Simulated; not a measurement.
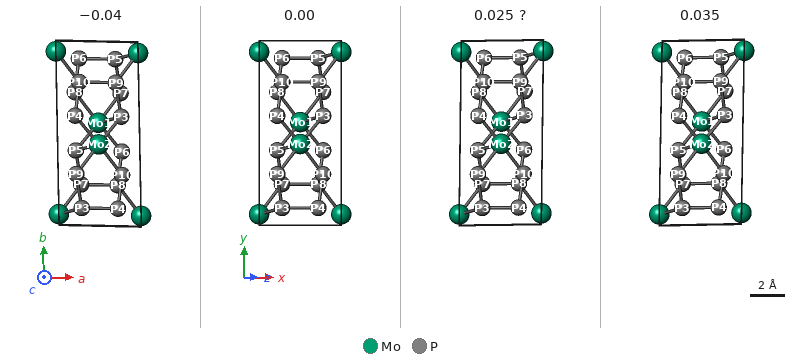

A crystal of MoP$_{4}$ (C2/c): the cell is strained in shear in the xy plane, with the atoms kept at their fractional coordinates. x, y and z are the Cartesian axes of the input. The picture is a ball-and-stick view of the conventional cell (2 times the calculation's cell), seen along the c axis. Lengths and directions refer to the drawn axes.

Theory: DFT r2SCAN, scalar-relativistic, plane waves, PAW. Set-up: plane-wave cutoff 500 eV; k-point mesh 10 × 10 × 8; occupations gaussian; smearing width 0.15 eV; no spin polarisation. Energies (free energies at the smearing named) are counted from the relaxed crystal.

```json
{"engineering shear strain": "−0.040", "E − E(ref) (meV/atom)": "14.9"}
{"engineering shear strain": "−0.020", "E − E(ref) (meV/atom)": "3.7"}
{"engineering shear strain": "0.000", "E − E(ref) (meV/atom)": "0.0"}
{"engineering shear strain": "0.005", "E − E(ref) (meV/atom)": "0.2"}
{"engineering shear strain": "0.010", "E − E(ref) (meV/atom)": "0.9"}
{"engineering shear strain": "0.015", "E − E(ref) (meV/atom)": "2.1"}
{"engineering shear strain": "0.025", "E − E(ref) (meV/atom)": "?"}
{"engineering shear strain": "0.030", "E − E(ref) (meV/atom)": "8.4"}
{"engineering shear strain": "0.035", "E − E(ref) (meV/atom)": "11.4"}
```

Estimate the missing energy from the other rows, and compare with the calculation.

A straight line between the two neighbours gives 6.3 meV/atom. A cubic through the four nearest rows (0.010, 0.015, 0.030, 0.035) gives, with Lagrange weights, (−0.2000)(0.9) + (0.5000)(2.1) + (1.0000)(8.4) + (−0.3000)(11.4) = 5.8 meV/atom. The calculation gives 5.8 meV/atom, so the cubic is right to the digits shown and the straight line 0.5 meV/atom too high, as the curve bends upwards here.

The whole profile:

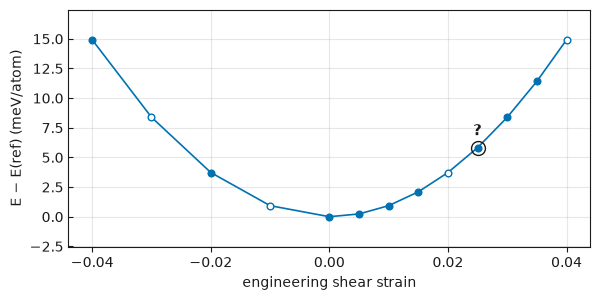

Cost: 9 of the runs behind this (r2SCAN single point; inputs of 10 atoms) needed 77 s to 2.9 min of wall time each (median 1.8 min), on 2 threads of virtual AMD Turin (Zen 5). Launch command: `dft run input.yaml --threads 2 --pin off --max-ram 5120MiB --backend cpu --events-out ev --progress --plain --runs-dir out`. The hosts were shared, and the program was a development build.
